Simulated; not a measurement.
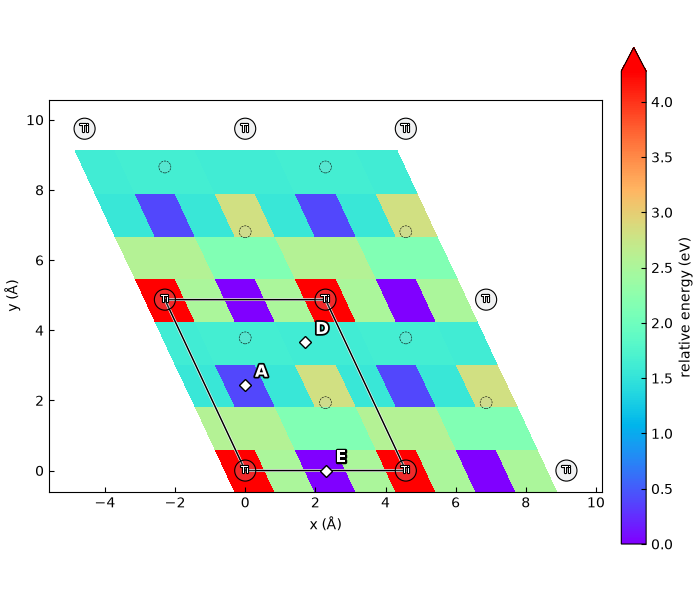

C on a Ti(101) slab cut from the P6/mmm phase, its upper half relaxed before the scan (9 atoms of substrate and one adsorbate in a 1 × 1 cell). C is moved over the surface cell; relaxed at each place: the height of the adsorbate's atoms; substrate rigid; the origin of the map has the adsorbate above Ti9. Places are given modulo a cell vector. The map is drawn in real space over the plane of the surface. The scan uses a 4 × 4 grid. All energies are given in eV relative to the lowest grid point. With one adsorbate in each 1 × 1 cell, its nearest image is 4.6 Å away, so neighbouring adsorbates interact. Level of theory: DFT PBE, scalar-relativistic, plane waves, PAW. Settings: cutoff 420 eV, k-mesh 7×6×1, gaussian smearing 0.1 eV, no spin polarisation.

In the figure: one coloured cell a grid point, labelled circles for the atoms of the top layer and small ones for the second layer, the outline of one cell of the 2 × 2 shown, one colour for all values above the top of the scale, lettered points.

> Rank the lettered points by energy, lowest first.

E (0.00 eV), A (0.39 eV), D (1.61 eV).

PAW datasets: the set soft_1.

Cost: the run behind this (10 atoms in its input) took 27 min of wall time on 4 threads of Arm Neoverse V2. The command was `dft run input.yaml --threads 4 --pin off --max-ram 12288MiB --backend cpu --events-out ev --progress --plain --runs-dir out`. The host was shared, so the time is rough. The program was a development build.
